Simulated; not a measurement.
## Single-point calculation of Pt₁₇AsSe₃₆ (part 1 of 3)

- system: Pt₁₇AsSe₃₆ (defect cell, 54 atoms in the cell)
- method: DFT PBE, scalar-relativistic, plane waves, PAW, spin-polarised

The structure derives from an entry of the Crystallography Open Database.

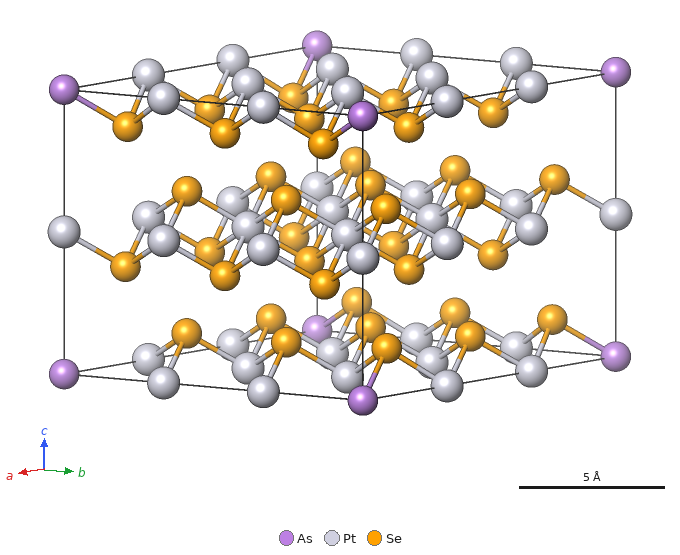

**Figure 1.** The structure as given in the input (ball-and-stick view of the cell of the calculation, seen at an oblique angle). An atom can appear more than once, as a periodic image. Near neighbours in the periodic cell (some may lie outside the picture): As has 6 Se at 2.63 Å; Pt has 6 Se at 2.51 to 2.53 Å; Se has 1 As at 2.63 Å and 2 Pt at 2.53 Å; Se has 3 Pt at 2.51 to 2.52 Å.

**Input file**
```yaml
crystal:
  lattice:
    - [11.172, 0.0, 0.0]
    - [-5.586, 9.675236, 0.0]
    - [0.0, 0.0, 10.124]
  atoms:
    - { symbol: As, position: [-1.39173e-05, 4.3412e-05, -0.0001003787], spin: 0.2 }
    - { symbol: Pt, position: [-4.50237e-05, -9.264e-07, 0.4998724563] }
    - { symbol: Pt, position: [-1.87023e-05, 0.3331799481, -9.87312e-05] }
    - { symbol: Pt, position: [-4.45212e-05, 0.3335502029, 0.4998714131] }
    - { symbol: Pt, position: [-1.57499e-05, 0.6668966352, -0.0001019547] }
    - { symbol: Pt, position: [-4.52588e-05, 0.6664471452, 0.4998816598] }
    - { symbol: Pt, position: [0.3331236772, 3.86099e-05, -0.0001044048] }
    - { symbol: Pt, position: [0.3335059947, -1.6289e-06, 0.4998705169] }
    - { symbol: Pt, position: [0.3331273323, 0.3331841582, -9.38447e-05] }
    - { symbol: Pt, position: [0.3335046383, 0.333549012, 0.4998743848] }
    - { symbol: Pt, position: [0.3333148043, 0.6667063878, -0.0003602848] }
    - { symbol: Pt, position: [0.3332866828, 0.6666648634, 0.5028391499] }
    - { symbol: Pt, position: [0.6668394496, 3.5418e-05, -8.95156e-05] }
    - { symbol: Pt, position: [0.6664023356, -4.579e-07, 0.4998737796] }
    - { symbol: Pt, position: [0.6666445256, 0.3333684915, 0.0001735541] }
    - { symbol: Pt, position: [0.6666211862, 0.3333323123, 0.4969071563] }
    - { symbol: Pt, position: [0.6668391505, 0.6668932242, -0.0001060717] }
    - { symbol: Pt, position: [0.6664029634, 0.6664480487, 0.4998723802] }
    - { symbol: Se, position: [0.1150554971, 0.230185329, 0.1372272483], spin: 0.2 }
    - { symbol: Se, position: [0.1111672609, 0.2224254355, 0.6291812287] }
    - { symbol: Se, position: [0.1108019821, 0.5554477667, 0.1294805028] }
    - { symbol: Se, position: [0.1104997225, 0.555270393, 0.6302539597] }
    - { symbol: Se, position: [0.1150510962, 0.8849683644, 0.137217366], spin: 0.2 }
    - { symbol: Se, position: [0.111169139, 0.8887870621, 0.6291785938] }
    - { symbol: Se, position: [0.4443257482, 0.2222074463, 0.1292188574] }
    - { symbol: Se, position: [0.4453313985, 0.2226868122, 0.6287947733] }
    - { symbol: Se, position: [0.4445734434, 0.5554522901, 0.1294810813] }
    - { symbol: Se, position: [0.4446822707, 0.5552717975, 0.6302530321] }
    - { symbol: Se, position: [0.4445651778, 0.8892143036, 0.1294827078] }
    - { symbol: Se, position: [0.4446837506, 0.8894565542, 0.6302526605] }
    - { symbol: Se, position: [0.7778069385, 0.2222102175, 0.1292185539] }
    - { symbol: Se, position: [0.7772679179, 0.2226886977, 0.6287933416] }
    - { symbol: Se, position: [0.7778083091, 0.555691062, 0.1292143692] }
    - { symbol: Se, position: [0.7772656875, 0.5546232335, 0.6287954451] }
    - { symbol: Se, position: [0.7698452103, 0.8849616409, 0.1372219753], spin: 0.2 }
    - { symbol: Se, position: [0.7775290088, 0.8887870605, 0.6291767511] }
    - { symbol: Se, position: [0.222384687, 0.111214032, 0.3705686014] }
    - { symbol: Se, position: [0.2301345314, 0.1151181483, 0.8625774146], spin: 0.2 }
    - { symbol: Se, position: [0.2226428638, 0.4453745244, 0.3709521728] }
    - { symbol: Se, position: [0.2221574671, 0.4443894489, 0.8705905721] }
    - { symbol: Se, position: [0.2226396835, 0.7773114617, 0.3709549067] }
    - { symbol: Se, position: [0.2221577351, 0.777860847, 0.8705842408] }
    - { symbol: Se, position: [0.5552270773, 0.1105450981, 0.3694912802] }
    - { symbol: Se, position: [0.5553950683, 0.1108593308, 0.870332045] }
    - { symbol: Se, position: [0.555227258, 0.4447281342, 0.3694913977] }
    - { symbol: Se, position: [0.5553905218, 0.4446195796, 0.8703303081] }
    - { symbol: Se, position: [0.5545795997, 0.7773132309, 0.3709535112] }
    - { symbol: Se, position: [0.5556298516, 0.7778629576, 0.8705871364] }
    - { symbol: Se, position: [0.8887398011, 0.1112141141, 0.3705689401] }
    - { symbol: Se, position: [0.8849058122, 0.1151076803, 0.8625813352], spin: 0.2 }
    - { symbol: Se, position: [0.8894130967, 0.444730258, 0.3694912492] }
    - { symbol: Se, position: [0.8891536289, 0.4446232585, 0.8703320911] }
    - { symbol: Se, position: [0.8887414002, 0.7775700643, 0.370572222] }
    - { symbol: Se, position: [0.8849123373, 0.7698955439, 0.8625750886], spin: 0.2 }
magnetization:
  spin_polarized: true
basis:
  ecutwfc: 420
  fft_grid_basis: typed
kpoints:
  mp_grid: { grid: [3, 3, 1] }
hamiltonian:
  xc: pbe
  pseudopotentials: { kind: paw }
scf:
  occupations: { method: gaussian, width: 0.05 }
output:
  forces: true
  stress: false
  eigenvalues: true
  bader: true
  write_density: true
  volumetric_format: npy
  populations: true
```

Launch command:
```bash
dft run input.yaml --threads 8 --pin off --max-ram 16384MiB --backend cpu --events-out ev --progress --plain --runs-dir out
```

**The program's output**
```
Warning: the atoms were moved onto the symmetric positions of the space group found under crystal.symmetry.tolerance 1.0e-5 (fractional; no operation is sought that the atoms, as they stand in a round, miss by more than twice it, and no atom is moved by as much as it), and the run uses the moved positions. Before a round's move an operation carried an atom to 1.78e-4 Å from where it should land, the largest such distance. Atom 6 (counting from 0) moved farthest, by 8.91e-5 Å; the longest move in fractions of the cell, of whichever atom, is 0.92 of the tolerance, in 1 round. To run the atoms as typed, lower crystal.symmetry.tolerance until the operations that they miss are no longer found, or set crystal.symmetry.detect: false (a key that needs symmetry detection or time reversal refuses this as the deck is read). The positions used, in the order of the run's atom list: position: [-1.9265673148141943e-5, 4.3412e-5, -0.0001003787]; position: [-4.143487314813874e-5, -9.264e-7, 0.4998724563]; position: [-2.190987314814744e-5, 0.33318205315000005, -9.628794999996069e-5]; position: [-4.104542314816667e-5, 0.33354960744999995, 0.49987289895]; position: [-2.1809773148169897e-5, 0.6668949297, -0.00010401320000001284]; position: [-4.105842314822055e-5, 0.66644759695, 0.49987702]; position: [0.33311885112685186, 3.701395e-5, -9.696020000003828e-5]; position: [0.3335106289268518, -1.0434000000167478e-6, 0.49987214825000004]; position: [0.33312201967685184, 0.33318205315000005, -9.628795000003931e-5]; position: [0.3335087095268518, 0.33354960744999995, 0.49987289895]; position: [0.33331222222685186, 0.6667063878, -0.0003602848]; position: [0.33329146002685184, 0.6666648634, 0.5028391499]; position: [0.6668362194768518, 3.701395e-5, -9.696019999996172e-5]; position: [0.6664063843268517, -1.043399999983252e-6, 0.49987214825000004]; position: [0.6666432740768518, 0.3333684915, 0.0001735541]; position: [0.6666251844768518, 0.3333323123, 0.4969071563]; position: [0.6668347961268518, 0.6668949297, -0.00010401319999998716]; position: [0.6664067120268519, 0.66644759695, 0.49987702]; position: [0.11505169282685186, 0.230185329, 0.1372272483]; position: [0.11117174607685189, 0.2224254355, 0.6291812287]; position: [0.11079944272685181, 0.5554500283999999, 0.12948079205000002]; position: [0.1105036529768519, 0.55527109525, 0.6302534959]; position: [0.11504279172685189, 0.88496500265, 0.13721967065000001]; position: [0.11117262367685192, 0.8887870613, 0.62917767245]; position: [0.4443235419268518, 0.22220883190000001, 0.12921870565]; position: [0.4453351174768518, 0.22268775494999998, 0.6287940574499999]; position: [0.44456864232685184, 0.5554500283999999, 0.12948079205000002]; position: [0.4446854989268519, 0.55527109525, 0.6302534959]; position: [0.44456618012685184, 0.8892143036, 0.1294827078]; position: [0.44468730542685186, 0.8894565542, 0.6302526605]; position: [0.7778033466268519, 0.22220883190000001, 0.12921870565]; position: [0.7772706941268519, 0.22268775494999998, 0.6287940574499999]; position: [0.7778045593268518, 0.555691062, 0.1292143692]; position: [0.7772706450768518, 0.5546232335, 0.6287954451]; position: [0.7698402675768518, 0.88496500265, 0.13721967065000001]; position: [0.7775324942768518, 0.8887870613, 0.62917767245]; position: [0.22238852832685188, 0.11121407305, 0.37056877075]; position: [0.23012722807685185, 0.11511291430000001, 0.8625793749]; position: [0.22264629052685186, 0.4453745244, 0.3709521728]; position: [0.22215375277685187, 0.4443894489, 0.8705905721]; position: [0.2226456856768519, 0.7773123463, 0.37095420895]; position: [0.22215444887685185, 0.7778619023, 0.8705856886]; position: [0.5552315773768518, 0.1105450981, 0.3694912802]; position: [0.5553886937268518, 0.1108593308, 0.870332045]; position: [0.5552312379768518, 0.4447291961, 0.36949132345]; position: [0.5553891040268518, 0.44462141904999997, 0.8703311996]; position: [0.5545847172768518, 0.7773123463, 0.37095420895]; position: [0.5556255100768518, 0.7778619023, 0.8705856886]; position: [0.8887436013768518, 0.11121407305, 0.37056877075]; position: [0.8849037428768518, 0.11511291430000001, 0.8625793749]; position: [0.8894160147768518, 0.4447291961, 0.36949132345]; position: [0.8891503716768518, 0.44462141904999997, 0.8703311996]; position: [0.8887440604768518, 0.7775700643, 0.370572222]; position: [0.8849068002768519, 0.7698955439, 0.8625750886];
Engine: dft, aarch64-unknown-linux-gnu
Pseudopotentials: kind: paw
Pseudopotential: As, paw, valence charge 15, recommended cutoff 420 eV (normal), As.paw
Pseudopotential: Pt, paw, valence charge 18, recommended cutoff 420 eV (normal), Pt.paw
Pseudopotential: Se, paw, valence charge 16, recommended cutoff 420 eV (normal), Se.paw
Functional definition: PBE
  parameter kappa = 0.804
  parameter beta = 0.06672455060314922
  exchange = pbe_x(kappa = kappa, mu = beta*pi^2/3)
  correlation = pbe_c(beta = beta)
Crystal: 54 atoms, lattice volume = 1094.321 Å³
Basis set: ecut = 420 eV, 21339 PW (Γ), exchange–correlation on 150×150×144 points (8 copies of the dense FFT grid, shifted against one another)
Bands: 540, of which v1, the nominal top of the filled ones, is band 449 counted from 1 (448 counted from 0)
Symmetry: 2 space group operations
Space group: Cm (ITA 8), of the structure as read, at distance tolerance 1.0e-4 Å
Magnetic group: BNS 8.32 (UNI 39), of the structure as read, at distance tolerance 1.0e-4 Å
k-points: 4 of 9 (time reversal used)
Non-local potential: As, projectors of the file, l = 0: 2, l = 1: 2, l = 2: 3, l = 3: 1
Non-local potential: Pt, projectors of the file, l = 0: 3, l = 1: 2, l = 2: 2, l = 3: 1
Non-local potential: Se, projectors of the file, l = 0: 2, l = 1: 2, l = 2: 3, l = 3: 1
PAW form: soft (Blöchl's): semilocal exchange-correlation on the pseudo side does not see the compensation charge
PAW one-centre angular grid: As, 590 points (default); XC on 64 Gauss nodes
PAW one-centre angular grid: Pt, 590 points (default); XC on 64 Gauss nodes
PAW one-centre angular grid: Se, 590 points (default); XC on 64 Gauss nodes
Initial density: superposition of atomic densities (chi_scale 0.1, normalization cell)
Starting moments: Σ|m| = 1.4 μB on 7 of 54 sites
Initial wavefunctions: pseudopotential atomic-orbital guess
Functional: x = pbe(κ = 0.804, μ = 0.2195149727645171), c = pbe(β = 0.06672455060314922)
SCF iter   1: F=—  HF=-414663.097231 eV  |F-HF|=—  |Δ(HF+E_count)|=         —  Δρ=3.86e-2 (↑3.84e-2 ↓3.86e-2)  dr2=6.71e1  dr2_m=2.61e-2  M=0.347 μB ∫|m|=0.405 μB  β_m=0.30  ethr=3.10e-3  ⟨swp⟩=5.0  Hψ=13682  notcnv=0  defer=137
Mixer restart at iter 1: flushing history
preconditioner: auto → Kerker (q_TF=auto, 2.639 Å⁻¹)  [metal: Δε(μ)=0.009 eV  Ē_g=9.966 eV  σ=0.050 eV  W_gap=0.10  n_scr=332 (ndim 8)  ℏωp=22.2 eV  f_vac=0.013  D(μ)=16.13/eV (n_scr^D=70)]
spin=Collinear: Kerker preconditioning applied to the charge; magnetization (m = ρ↑ − ρ↓) channel mixes plain (no charge-response kernel on spin).
SCF iter   2: F=—  HF=-414654.633534 eV  |F-HF|=—  |Δ(HF+E_count)|=    8.46e0  Δρ=2.14e-2 (↑2.13e-2 ↓2.14e-2)  dr2=1.52e1  dr2_m=1.46e-2  M=0.281 μB ∫|m|=0.338 μB  β_m=0.44  ethr=3.10e-3  ⟨swp⟩=2.0  Hψ=5587  notcnv=0  defer=663
SCF iter   3: F=—  HF=-414652.864074 eV  |F-HF|=—  |Δ(HF+E_count)|=    1.77e0  Δρ=6.75e-3 (↑6.65e-3 ↓6.75e-3)  dr2=8.90e-1  dr2_m=3.76e-3  M=0.125 μB ∫|m|=0.165 μB  β_m=0.72  ethr=1.70e-3  ⟨swp⟩=2.0  Hψ=5511  notcnv=0  defer=665
SCF iter   4: F=—  HF=-414653.086076 eV  |F-HF|=—  |Δ(HF+E_count)|=   2.22e-1  Δρ=1.69e-3 (↑1.67e-3 ↓1.69e-3)  dr2=1.61e-1  dr2_m=6.32e-5  M=0.031 μB ∫|m|=0.045 μB  β_m=0.69  ethr=9.92e-5  ⟨swp⟩=2.0  Hψ=5025  notcnv=0  defer=669
preconditioner: auto → Resta (q_TF=auto, 2.639 Å⁻¹)  ε∞=5.8  [insulator: Δε(μ)=0.106 eV  Ē_g=10.094 eV  σ=0.050 eV  W_gap=0.57  n_scr=332 (ndim 8)  ℏωp=22.2 eV  f_vac=0.021  D(μ)=21.92/eV (n_scr^D=132)  ε∞_Penn≈5.8]
spin=Collinear: Resta preconditioning applied to the charge; magnetization (m = ρ↑ − ρ↓) channel mixes plain (no charge-response kernel on spin).
SCF iter   5: F=—  HF=-414653.058495 eV  |F-HF|=—  |Δ(HF+E_count)|=   2.76e-2  Δρ=6.63e-4 (↑6.63e-4 ↓6.60e-4)  dr2=2.79e-2  dr2_m=6.27e-6  M=0.007 μB ∫|m|=0.014 μB  β_m=0.76  ethr=1.80e-5  ⟨swp⟩=2.0  Hψ=6837  notcnv=0  defer=669
SCF iter   6: F=—  HF=-414653.065850 eV  |F-HF|=—  |Δ(HF+E_count)|=   7.36e-3  Δρ=2.90e-4 (↑2.90e-4 ↓2.89e-4)  dr2=6.16e-3  dr2_m=1.53e-6  M=0.003 μB ∫|m|=0.006 μB  β_m=0.82  ethr=3.11e-6  ⟨swp⟩=2.0  Hψ=7778  notcnv=0  defer=669
SCF iter   7: F=—  HF=-414653.069455 eV  |F-HF|=—  |Δ(HF+E_count)|=   3.60e-3  Δρ=1.97e-4 (↑1.96e-4 ↓1.97e-4)  dr2=4.43e-3  dr2_m=1.63e-7  M=0.002 μB ∫|m|=0.003 μB  β_m=0.78  ethr=6.86e-7  ⟨swp⟩=2.0  Hψ=7509  notcnv=0  defer=669
SCF iter   8: F=—  HF=-414653.069781 eV  |F-HF|=—  |Δ(HF+E_count)|=   3.26e-4  Δρ=8.09e-5 (↑8.01e-5 ↓8.09e-5)  dr2=7.17e-4  dr2_m=3.59e-8  M=0.001 μB ∫|m|=0.001 μB  β_m=0.87  ethr=4.93e-7  ⟨swp⟩=2.0  Hψ=7608  notcnv=0  defer=669
SCF iter   9: F=—  HF=-414653.069869 eV  |F-HF|=—  |Δ(HF+E_count)|=   8.77e-5  Δρ=5.03e-5 (↑5.03e-5 ↓4.99e-5)  dr2=1.80e-4  dr2_m=1.25e-8  M=-0.000 μB ∫|m|=0.000 μB  β_m=0.77  ethr=7.99e-8  ⟨swp⟩=2.0  Hψ=6170  notcnv=0  defer=669
SCF iter  10: F=—  HF=-414653.069865 eV  |F-HF|=—  |Δ(HF+E_count)|=   3.95e-6  Δρ=1.48e-5 (↑1.48e-5 ↓1.46e-5)  dr2=1.46e-5  dr2_m=4.12e-9  M=-0.000 μB ∫|m|=0.000 μB  β_m=0.76  ethr=2.00e-8  ⟨swp⟩=2.0  Hψ=7650  notcnv=0  defer=669
SCF iter  11: F=—  HF=-414653.069879 eV  |F-HF|=—  |Δ(HF+E_count)|=   1.38e-5  Δρ=8.27e-6 (↑8.27e-6 ↓8.10e-6)  dr2=4.37e-6  dr2_m=1.80e-9  M=-0.000 μB ∫|m|=0.000 μB  β_m=0.77  ethr=1.63e-9  ⟨swp⟩=2.0  Hψ=7650  notcnv=0  defer=669
SCF iter  12: F=—  HF=-414653.069883 eV  |F-HF|=—  |Δ(HF+E_count)|=   3.55e-6  Δρ=4.66e-6 (↑4.66e-6 ↓4.41e-6)  dr2=1.89e-6  dr2_m=8.63e-10  M=-0.000 μB ∫|m|=0.000 μB  β_m=0.85  ethr=4.87e-10  ⟨swp⟩=2.0  Hψ=5930  notcnv=0  defer=669
SCF iter  13: F=—  HF=-414653.069883 eV  |F-HF|=—  |Δ(HF+E_count)|=   8.24e-7  Δρ=1.60e-6 (↑1.60e-6 ↓1.54e-6)  dr2=1.71e-7  dr2_m=1.69e-10  M=-0.000 μB ∫|m|=0.000 μB  β_m=0.82  ethr=2.10e-10  ⟨swp⟩=2.0  Hψ=6092  notcnv=0  defer=669
SCF iter  14: F=—  HF=-414653.069884 eV  |F-HF|=—  |Δ(HF+E_count)|=   6.78e-8  Δρ=1.25e-6 (↑1.25e-6 ↓1.25e-6)  dr2=1.18e-7  dr2_m=2.51e-11  M=-0.000 μB ∫|m|=0.000 μB  β_m=0.72  ethr=1.90e-11  ⟨swp⟩=2.0  Hψ=7368  notcnv=0  defer=669
SCF iter  15: F=-414653.069883 eV  HF=-414653.069884 eV  |F-HF|=1.39e-8  |Δ(HF+E_count)|=   1.37e-8  Δρ=5.64e-7 (↑5.39e-7 ↓5.64e-7)  dr2=2.81e-8  dr2_m=1.50e-11  M=-0.000 μB ∫|m|=0.000 μB  ethr=1.11e-11  ⟨swp⟩=10.8  Hψ=19876  notcnv=0
SCF 1 converged in 15 iterations: F = -414653.069883 eV  dr2 = 2.81e-8
  greatest PAW one-centre occupation: 1.000 electrons in one spin orbital (limit 2), on the Pt atom at site 1 (counted from 0), in its partial waves of l = 0
```

Cost: the run behind this (54 atoms in its input) took 5.8 min on 8 threads of Arm Neoverse V2, with a peak memory of 8.7 GiB. The host was shared, and the program was a development build.
